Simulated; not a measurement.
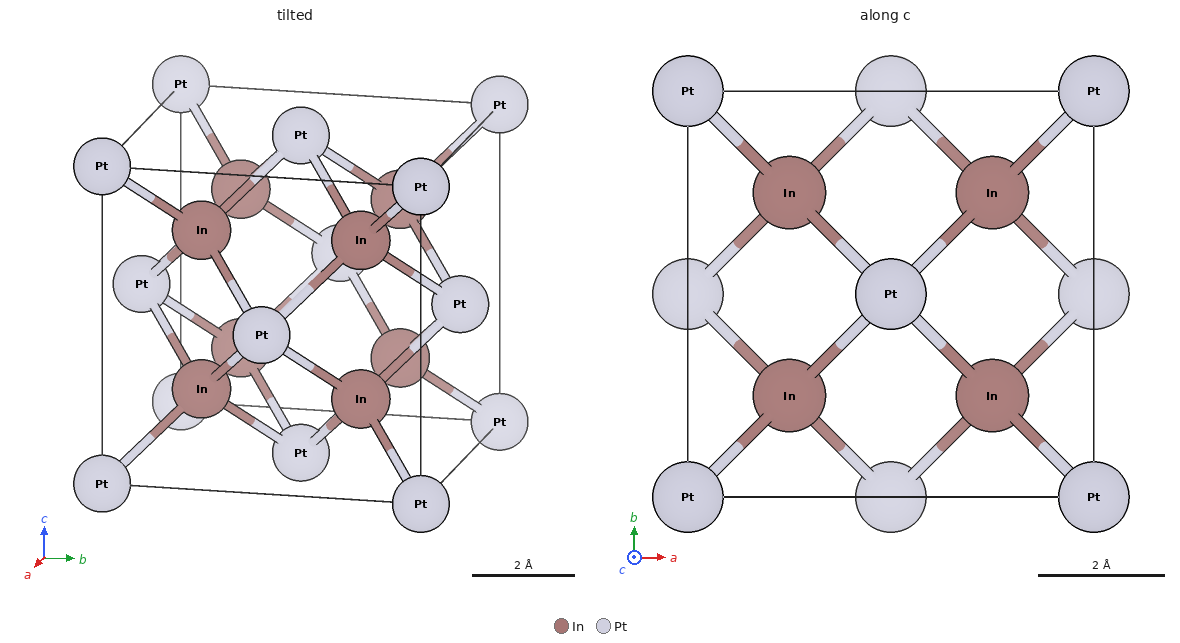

Shown here is a ball-and-stick view of the crystal, taken slightly off an axis and along the c axis. Lines trace the edges of the conventional unit cell. Cell: a = 6.48 Å, b = 6.48 Å, c = 6.48 Å, α = 90.00°, β = 90.00°, γ = 90.00°.

Starting structure: a structure as deposited in the Crystallography Open Database. Earlier steps of the study may have refined or changed the cell and positions. A calculation with the program used it as input.

Q: State composition, symmetry and coordination.

A: The stoichiometry is In₂Pt. Space group Fm-3m (No. 225), lattice face-centred cubic. Its structure type: fluorite (CaF₂ type). Content of the cell: 8 In, 4 Pt (Z = 4). Each In atom has four Pt in a tetrahedral arrangement at about 2.8 Å around it. Pt bonds to eight In in a cubic arrangement at about 2.8 Å. The bonds build a three-dimensional framework.

The calculation used DFT r2SCAN, scalar-relativistic, plane waves, PAW, with a kinetic-energy cutoff of 500 eV, k-points about 0.14 Å⁻¹ apart, Gaussian smearing of 0.1 eV, no spin polarisation.

Q: How large a gap does the method give, if there is one?

A: No gap: in this calculation bands cross the Fermi level.

Q: What charge does Bader's analysis assign to each element?

A: In +0.67 e; Pt -1.33 e.

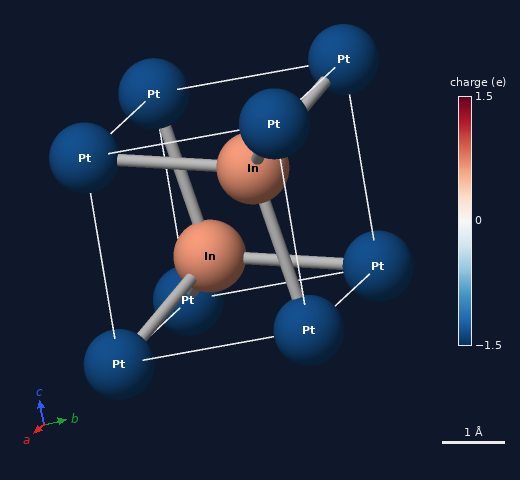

The atoms coloured by those charges. The run's cell of 3 atoms is drawn, so axes and origin can differ from the first picture.

Q: Is the geometry at rest?

A: No. All forces vanish to within 0.01 eV/Å. The pressure is -3.3 GPa, so the cell would contract.

The r2SCAN single point behind this (3 atoms in its input) needed 58 s of wall time on one thread (processor not recorded). The program was a development build.
